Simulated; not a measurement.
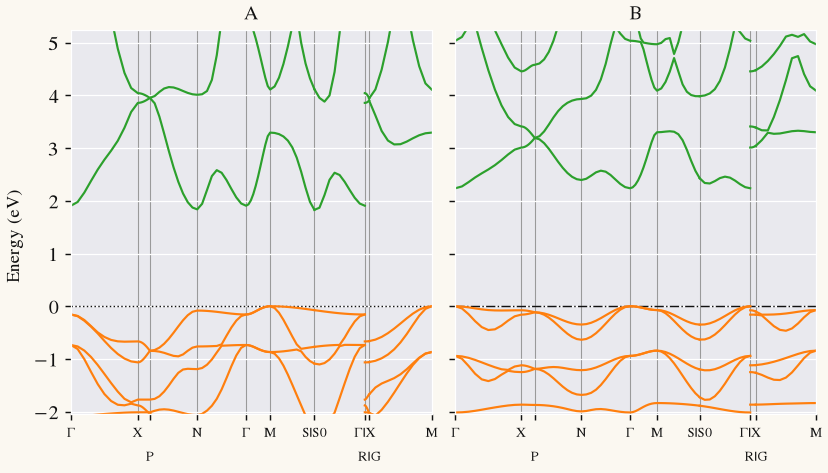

Band structures of two compounds with space group I4/mmm and 5 atoms in the cell that differ in one element, each in its own cell. Zero is the valence-band top, or the Fermi level for a metal. Method: DFT, PBE, plane waves, PAW, no spin polarisation.

### Which panel is which compound? They are Na₂HgO₂ and Rb₂HgO₂.

A is Na₂HgO₂; B is Rb₂HgO₂. Gaps along the path: Na₂HgO₂ 1.83 eV (indirect), at 15.3 Å³ per atom; Rb₂HgO₂ 2.24 eV (direct), at 24.4 Å³ per atom. Going from Na to the heavier Rb widens the gap by 0.41 eV.

Spin-orbit coupling is left out, which matters for Hg.
